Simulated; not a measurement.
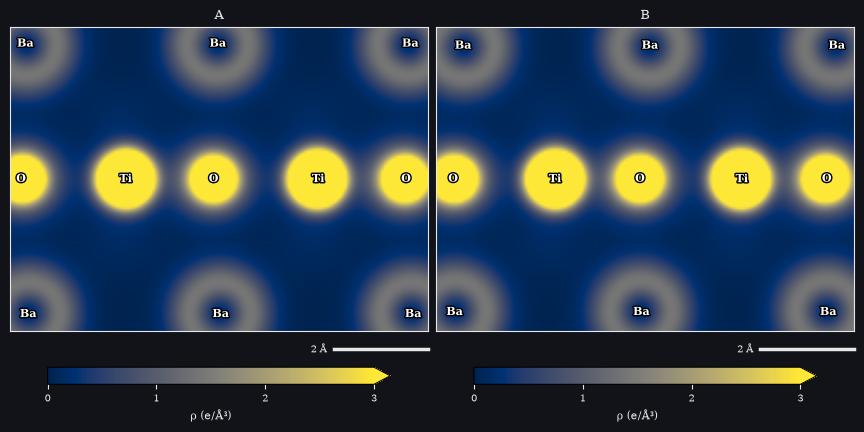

BaTiO3. The valence charge density (pseudo) of two cells that differ in size and shape, on the (011) plane of each (indices in the axes of the calculation cell), at one length scale and on one colour scale; one has 12.8 and the other 13.6 Å³ an atom.

Space group Cm; computed without spin polarisation.

Theory: DFT PBE, scalar-relativistic, plane waves, PAW.

The density is the valence pseudo-density of a PAW calculation; it isn't the true density close to the nuclei.

The larger cell:

```xyz
5
Lattice="2.9060 1.6530 2.3563 -2.9060 1.6530 2.3563 0.0000 -3.3060 2.3563" Properties=species:S:1:pos:R:3 pbc="T T T"
Ba    0.0000    0.0000    0.0350
Ti    0.0000    0.0000    3.6701
O     0.0000   -1.6179    4.6055
O    -1.4221    0.8089    4.6055
O     1.4221    0.8089    4.6055
```

The smaller cell: a = 3.970 Å, b = 3.970 Å, c = 4.060 Å, α = 89.69°, β = 89.69°, γ = 87.06°.

**Which panel shows the smaller cell, and what does the compression change?**

Panel B is the smaller cell, by 6 % in volume. From the larger cell to the smaller, one Ba–O contact goes from 2.88 to 2.83 Å, and the density at its midpoint from 0.17 to 0.19 e/Å³; Ti–O goes from 1.88 to 1.82 Å, and the density at its midpoint from 0.86 to 1 e/Å³; the pressure goes from −2.3 to 8 GPa; the Kohn–Sham gap goes from 2.5 eV to 2.7 eV.

Cost: two timed runs behind this (PBE single point; inputs of 5 atoms) took 14 s of wall time each, on one thread of Arm Neoverse V2. Launch command: `dft run input.yaml --threads 1 --pin off --max-ram 2560MiB --backend cpu --events-out ev --progress --plain --runs-dir out`. The hosts were shared, so the times are rough. The program was a development build.
